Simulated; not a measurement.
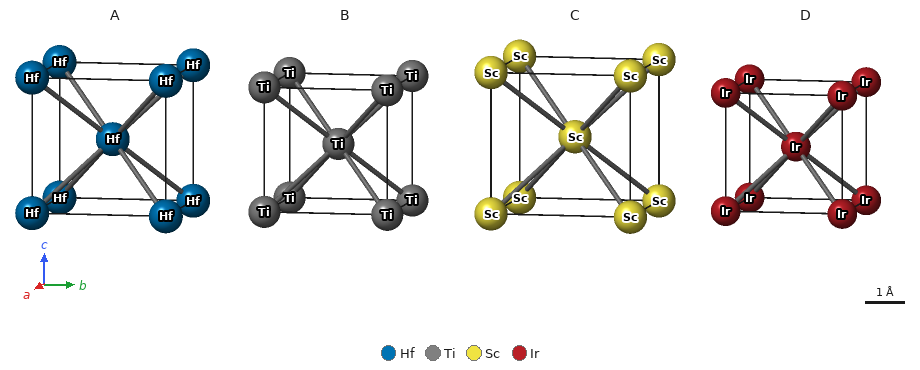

One structure type (space group Im-3m for the parent) with different elements on its sites, each relaxed in cell and atoms to zero pressure (within 0.1 GPa). A ball-and-stick model of the conventional cell (2 times the calculation's cell), seen slightly off an axis. Lengths and directions refer to the drawn axes.

These are results of DFT r2SCAN, scalar-relativistic, plane waves, PAW, not measurements. Settings: plane-wave cutoff 500 eV; occupations gaussian; smearing width 0.1 eV; no spin polarisation. The k-mesh is chosen for each cell (18×18×18, 16×16×16).

Q: Give the formulas, and rank the crystals by volume per atom, smallest first.

A: D = Ir (14.7 Å³), B = Ti (17.2 Å³), A = Hf (22.2 Å³), C = Sc (25.1 Å³).

Time and hardware: 4 of the runs behind this (r2SCAN cell relaxation) took 10 to 38 s of wall time each, on 1 to 2 threads of Intel Xeon 6975P-C (Granite Rapids) or Intel Xeon Platinum 8259CL (Skylake/Cascade Lake). Shared hosts; development build.
